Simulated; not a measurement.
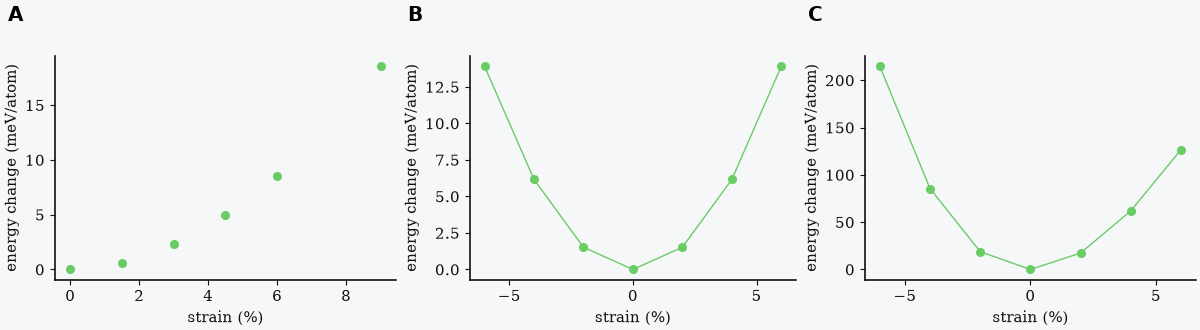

Each panel shows the energy change against strain for one of these solids: CdAg, Pm-3m (No. 221), 18.7 Å³/atom, strain kind isotropic; Ga₂Cu, P4/mmm (No. 123), 15.2 Å³/atom, strain kind shear ca; VPt₂, Immm (No. 71), 14.4 Å³/atom, strain kind shear ca.

Computed with an electronic-structure code: energy, stress and cell of a relaxed crystal along a series of strains, atoms and what the cell freedom names relaxed within the symmetry; stress is positive in compression; plane waves with PAW datasets, Γ-centred k mesh; energies extrapolated to zero smearing. Level: r2SCAN, no spin polarisation.

**Which panel belongs to which solid?**

A is Ga₂Cu (energy change from 0.00 meV/atom to 18.55 meV/atom); B is VPt₂ (energy change from 0.00 meV/atom to 13.91 meV/atom); C is CdAg (energy change from 0 meV/atom to 215 meV/atom).

For CdAg, limits of the calculation: given cell holds a small stress on this mesh.

For Ga₂Cu, limits of the calculation: given cell holds a small stress on this mesh.

Wall time of the runs: r2SCAN single point (9 runs, 2 to 6 atoms), 9.1 to 29 s each; r2SCAN relaxation (11 runs, 3 to 6 atoms), 2.4 to 7 min each. They ran on one thread of AMD EPYC 9R45 (Zen 5) or virtual AMD Turin (Zen 5). The times give a sense of scale, and aren't a controlled comparison. The hosts were shared, and the program was a development build.
